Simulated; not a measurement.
A series of calculations on Te₂Rh

Part 1: Relaxation

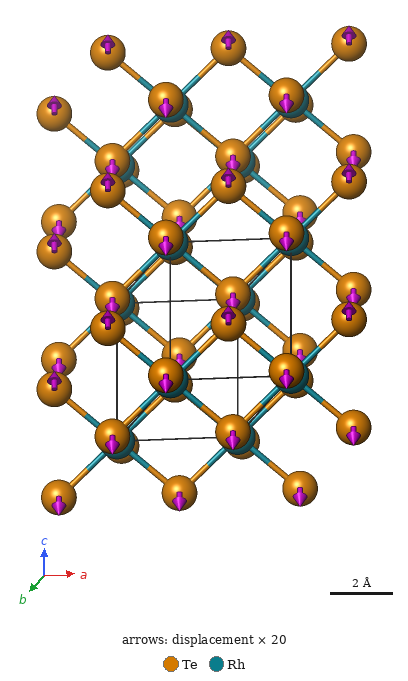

This is a relaxation of solid Te2Rh (set up in P-3m1). The starting structure is drawn; purple arrows show the displacements, magnified 20 times.

A ball-and-stick model of the cell of the calculation, repeated 1 × 1 × 2 with one cell outlined, seen from a free direction.

Case: the database's cell, atoms relaxed.

All numbers below come from DFT PBE+D3(BJ), scalar-relativistic, plane waves, PAW. Settings: plane-wave cutoff 420 eV; k-point mesh 12 × 12 × 8; occupations gaussian; smearing width 0.1 eV; no spin polarisation; atoms relaxed in a fixed cell; force threshold 0.01 eV/Å; at most 40 steps.

Question: What happened in the run?

Answer: After 1 accepted move (2 points after the start) the energy has fallen by 4.5 meV per atom. The largest force component goes from 0.37 to 0.0085 eV/Å. The line search rejected the trial step at point 1 of the run, counted from 0. The largest moves, 0.037 Å, are those of Te atoms. Rh stays in place. The lattice vectors keep their values. Among the contacts that change: Rh–Te 2.637 → 2.655 Å. The space group stays P-3m1 (No. 164). Cost: 38 s on 1 thread of Arm Neoverse V2, on a shared host, peak memory 0.5 GiB.

Part 2: Relaxation

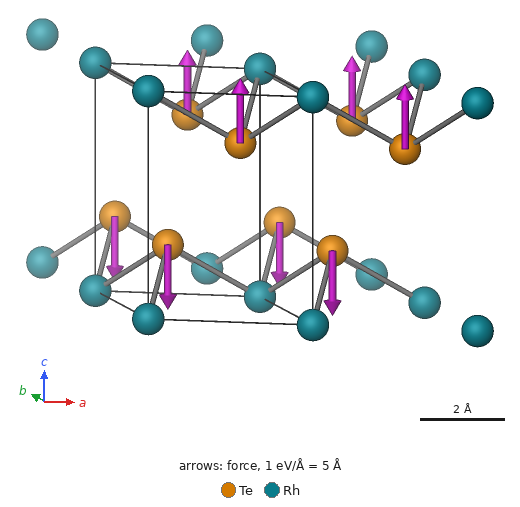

Starting geometry of solid Te2Rh (set up in P-3m1) with the computed forces as purple arrows. A ball-and-stick model of the cell of the calculation, repeated 2 × 2 × 1 with one cell outlined, seen slightly off an axis.

Case: volume × 1.10, shape and atoms relaxed.

Theory: DFT PBE+D3(BJ), scalar-relativistic, plane waves, PAW.

Input file:
```yaml
crystal:
  lattice:
    - [4.0096602464, 0.0, 0.0]
    - [-2.0048301232, 3.472467634, 0.0]
    - [0.0, 0.0, 5.5249443822]
  atoms:
    - { symbol: Te, position: [0.3333333333, 0.6666666667, 0.2514544972] }
    - { symbol: Te, position: [0.6666666667, 0.3333333333, 0.7485455028] }
    - { symbol: Rh, position: [0.0, 0.0, 0.0] }
basis:
  ecutwfc: 420
kpoints:
  mp_grid: { grid: [12, 12, 8] }
hamiltonian:
  xc: pbe
  dispersion: d3bj
scf:
  occupations: { method: gaussian, width: 0.1 }
output:
  forces: true
  stress: true
  eigenvalues: true
relax:
  adjacent_minimum: "off"
  f_tol: 0.01
  max_steps: 30
  cell: { stress_tol: 0.1, fix: [volume] }
```

Run as
```bash
dft run input.yaml --threads 1 --pin off --max-ram 2560MiB --backend cpu --events-out ev --progress --plain --runs-dir out
```

Is this structure relaxed? If not, where do the atoms go?

Answer. It isn't relaxed: the largest force vector, on Te atoms, is 0.32 eV/Å. The atoms end up moving mostly along the starting forces (cosine between the two patterns 1.00). The largest moves relative to the cell, 0.041 Å, are those of Te1 and Te2. Te1 goes along −c. Rh stays in place. The drawn cell changes at constant volume: a = b 4.010 → 3.978 Å (−0.8 %), c 5.525 → 5.612 Å (+1.6 %). Some distances before and after: Te1–Rh3 2.700 → 2.675 Å. The space group stays P-3m1 (No. 164). The energy falls by 5.4 meV per atom in 2 accepted moves (4 points after the start). The largest force component goes from 0.32 to 0.0099 eV/Å. Pressure: −5.95 GPa at the start and −4.10 GPa at the end. The line search rejected the trial step at point 1 of the run, counted from 0. At 1 point the geometry stayed and the basis and grid were re-selected for the new cell (energy shift of less than 0.05 meV per atom at most each time). Cost: 71 s on 1 thread of Arm Neoverse V2, with other jobs on the host, peak memory 0.51 GiB.

Part 3: A change

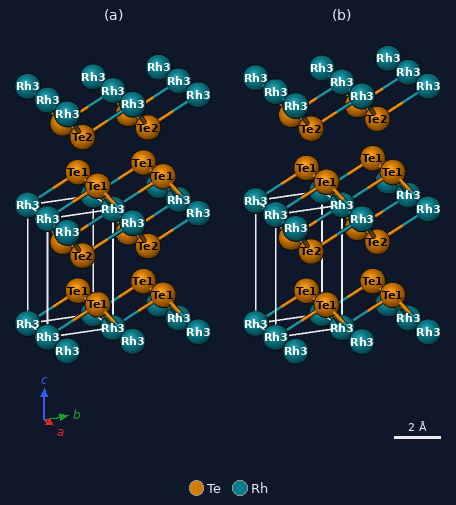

Left: crystalline Te2Rh (set up in P-3m1). Right: the same structure after one change, at the same scale. The picture is a ball-and-stick view of the cell of the calculation, repeated 2 × 2 × 2 with one cell outlined, seen slightly off an axis.

The calculation used DFT PBE+D3(BJ), scalar-relativistic, plane waves, PAW. Settings: plane-wave cutoff 420 eV; k-point mesh 12 × 12 × 8; occupations gaussian; smearing width 0.1 eV; no spin polarisation.

### What distinguishes the right structure from the left one?

The volume is changed by +6.0 %. The cell's shape and the atoms are relaxed at that volume.

### What does the change do?

The energy rises by 14.6 meV per atom. The pressure goes from 0.0 to −3.0 GPa. The drawn cell changes as follows: a = b 3.916 → 3.960 Å (+1.1 %), c 5.266 → 5.457 Å (+3.6 %); the volume changes by +6.0 %. The largest moves relative to the cell, 0.055 Å, are those of Te1 and Te2. Te2 goes along +c. Rh stays in place. Near-neighbour distances before and after: Rh–Te 2.647 → 2.667 Å. The space group stays P-3m1 (No. 164).
